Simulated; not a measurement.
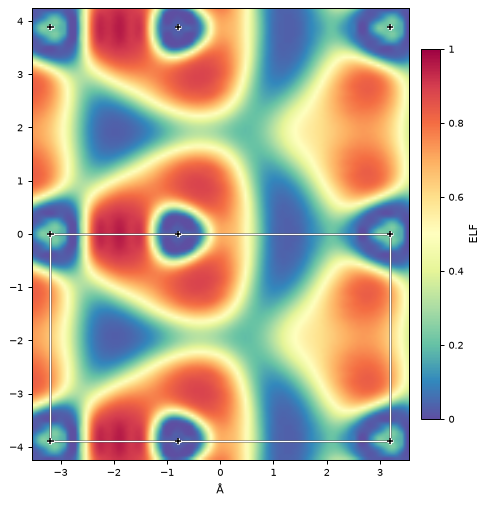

The ELF on a plane through atoms (crosses mark nuclei in the plane).

Theory: DFT PBE, scalar-relativistic, plane waves, PAW.

Candidates:
A. AlP, a = 3.89 Å, b = 3.89 Å, c = 6.38 Å, α = 90.00°, β = 90.00°, γ = 120.00°. Space group P6₃mc; a cell that goes back to a database of computed crystals (as listed there, or changed since), not necessarily the ambient phase.
B. CoSi$_{2}$, a = 5.36 Å, b = 5.36 Å, c = 5.36 Å, α = 90.00°, β = 90.00°, γ = 90.00°. Space group Fm-3m; computed without spin polarisation.
C. InSb, a = 6.27 Å, b = 6.27 Å, c = 6.27 Å, α = 90.00°, β = 90.00°, γ = 90.00°. Space group Fm-3m; a structure from a database of computed crystals, not necessarily the ambient phase; changed on purpose from its base cell (volume × 1.06); computed pressure about −2 GPa in this cell.

Q: Which candidate gave the map?

A: Candidate A: AlP on the (11̄0) plane of the conventional cell, which holds Al and P. Al–P (2.39 Å): the ELF peaks at about 0.95 between the atoms: localised, covalent bonding.

Wall-clock times: PBE single point (2 atoms), 6.4 s on one thread; PBE cell relaxation (2 runs, 4 to 6 atoms), 10 to 26 s each on 1 to 2 threads. They ran on Arm Neoverse V1 or Intel Xeon Platinum 8488C (Sapphire Rapids). The times give a sense of scale, and aren't a controlled comparison. The hosts were shared with other jobs. The program was a development build.
